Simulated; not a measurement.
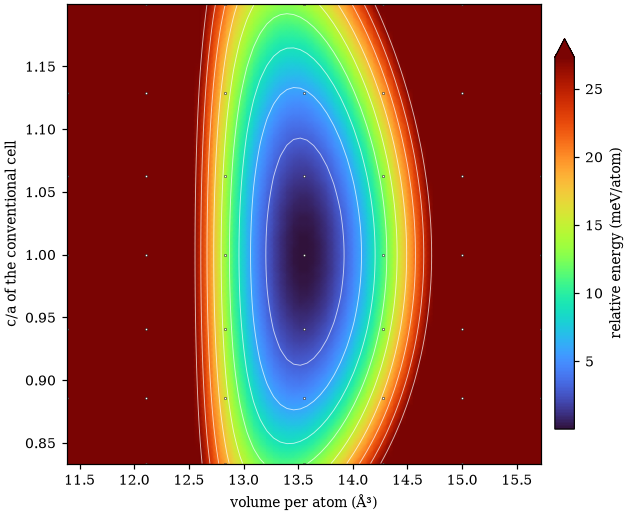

Cu₂O (Pn-3m, No. 224; 6 atoms in the cell). 
- The energy is mapped over volume and the cell's shape.
- The first coordinate is: volume per atom; the second: c/a of the conventional cell.
- Nothing is relaxed (symmetry fixes all fractional coordinates).
- The grid has 7 × 7 points.
- Points are written as (first, second).
- Energies: meV/atom, counted from the lowest grid point.
- Theory: DFT PBE+U, scalar-relativistic, plane waves, PAW. Settings: cutoff 520 eV, k-mesh 8×8×8, gaussian smearing 0.05 eV, U_eff Cu 4 eV, no spin polarisation.

Drawn: a smooth colour map with a few white contour lines, dots at the grid points, one colour for all values above the top of the scale. Between grid points the surface is interpolated.

> Where is the minimum, and how stiff is the well along each coordinate?

The interpolated minimum is at volume per atom ≈ 13.55 Å³, c/a of the conventional cell ≈ 1.000. The curvatures there are about 0.28 eV/(Å³)² and 4.4 eV, with a cross term of about 0 eV/Å³ (per cell of 6 atoms). Round the minimum the two coordinates are nearly uncoupled.

PAW datasets: the set soft_1.

Time and hardware: the run behind this (6 atoms in its input) took 26 min of wall time on 2 threads of Arm Neoverse N1. The command was `dft run input.yaml --threads 2 --pin off --max-ram 4096MiB --backend cpu --events-out ev --progress --plain --runs-dir out`. The host was shared, so the time is rough. The program was a development build.
